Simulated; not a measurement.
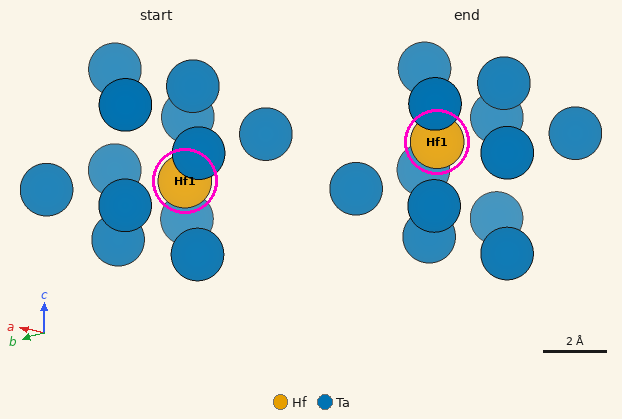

The two relaxed end points of a path for a defect cell of composition HfTa14 (15 atoms in the cell). A spheres-only model of the atoms within 4.2 Å of the middle of the path, seen from a free direction. The moving atom is ringed, with any periodic copies.

Theory: DFT PBE, scalar-relativistic, plane waves, PAW.

Input file:
```yaml
crystal:
  lattice:
    - [6.6381247818, 0.0, 0.0]
    - [0.0, 6.6381247818, 0.0]
    - [0.0, 0.0, 6.6381247818]
  atoms:
    - { symbol: Hf, position: [0.0244902483, 0.0244902483, 0.0244902483] }
    - { symbol: Ta, position: [0.4964341495, -0.0029052038, -0.0029052038] }
    - { symbol: Ta, position: [-0.0029052038, 0.4964341495, -0.0029052038] }
    - { symbol: Ta, position: [-0.0029052038, -0.0029052038, 0.4964341495] }
    - { symbol: Ta, position: [0.4981088562, 0.4981088562, -0.0061479923] }
    - { symbol: Ta, position: [0.4981088562, -0.0061479923, 0.4981088562] }
    - { symbol: Ta, position: [0.738617581, 0.2530755599, 0.2530755599] }
    - { symbol: Ta, position: [-0.0061479923, 0.4981088562, 0.4981088562] }
    - { symbol: Ta, position: [0.2530755599, 0.738617581, 0.2530755599] }
    - { symbol: Ta, position: [0.2530755599, 0.2530755599, 0.738617581] }
    - { symbol: Ta, position: [0.5029329802, 0.5029329802, 0.5029329802] }
    - { symbol: Ta, position: [0.7469674801, 0.7469674801, 0.251453486] }
    - { symbol: Ta, position: [0.7469674801, 0.251453486, 0.7469674801] }
    - { symbol: Ta, position: [0.251453486, 0.7469674801, 0.7469674801] }
    - { symbol: Ta, position: [0.7517261627, 0.7517261627, 0.7517261627] }
basis:
  ecutwfc: 420
  xc_grid: 2
kpoints:
  mp_grid: { grid: [4, 4, 4], shift: [0.5, 0.5, 0.5] }
hamiltonian:
  xc: pbe
scf:
  occupations: { method: gaussian, width: 0.1 }
output:
  forces: true
neb:
  images: 5
  f_tol: 0.05
  max_iterations: 70
  order_check: false
  final_atoms:
    - { symbol: Hf, position: [0.2255093467, 0.2255093467, 0.2255093467] }
    - { symbol: Ta, position: [0.5113825841, -0.0030755422, -0.0030755422] }
    - { symbol: Ta, position: [-0.0030755422, 0.5113825841, -0.0030755422] }
    - { symbol: Ta, position: [-0.0030755422, -0.0030755422, 0.5113825841] }
    - { symbol: Ta, position: [0.5030324905, 0.5030324905, -0.0014534514] }
    - { symbol: Ta, position: [0.5030324905, -0.0014534514, 0.5030324905] }
    - { symbol: Ta, position: [0.7535661007, 0.2529052344, 0.2529052344] }
    - { symbol: Ta, position: [-0.0014534514, 0.5030324905, 0.5030324905] }
    - { symbol: Ta, position: [0.2529052344, 0.7535661007, 0.2529052344] }
    - { symbol: Ta, position: [0.2529052344, 0.2529052344, 0.7535661007] }
    - { symbol: Ta, position: [0.4982737444, 0.4982737444, 0.4982737444] }
    - { symbol: Ta, position: [0.7518911456, 0.7518911456, 0.2561481275] }
    - { symbol: Ta, position: [0.7518911456, 0.2561481275, 0.7518911456] }
    - { symbol: Ta, position: [0.2561481275, 0.7518911456, 0.7518911456] }
    - { symbol: Ta, position: [0.7470668913, 0.7470668913, 0.7470668913] }
```

Run as
```bash
dft run input.yaml --threads 4 --pin off --max-ram 10240MiB --backend cpu --events-out ev --progress --plain --runs-dir out
```

Question: What barrier does the band find between them, and by what path?

Answer: The two ends have the same energy, and the highest point, image 3, lies 0.63 eV above the start. The Hf atom travels furthest, 2.31 Å from end to end, along [1 1 1], on a straight line. At the highest image its nearest neighbour (Ta) is 2.83 Å away, against 2.86 Å at the start, and the surrounding atoms stand up to 0.06 Å off the mean of their end positions. The band converged in 4 iterations. The largest component of the band force went from 0.67 to 0.035 eV/Å. The climbing image converged on the top of the path. Its curvatures weren't checked.

Energies of the converged images:

| image | path (Å) | E (eV) |
| --- | --- | --- |
| 0 | 0.00 | 0.000 |
| 1 | 0.38 | 0.116 |
| 2 | 0.75 | 0.406 |
| 3 | 1.13 | 0.630 |
| 4 | 1.50 | 0.406 |
| 5 | 1.88 | 0.116 |
| 6 | 2.25 | 0.000 |

The geometry at the top of the path:

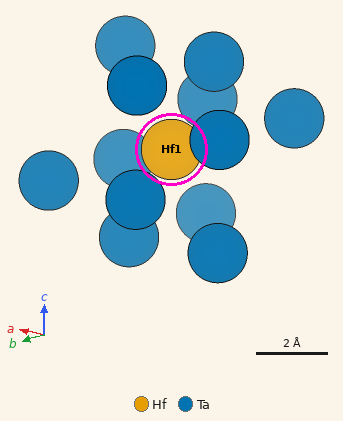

Limits of the set-up: the periodic images lie only 6.6 Å apart, so the values are limited by the cell's size.

Cost: 11 min on 4 threads of Intel(R) Xeon(R) CPU @ 2.80GHz (Skylake/Cascade Lake), with other jobs on the host, peak memory 3.9 GiB.
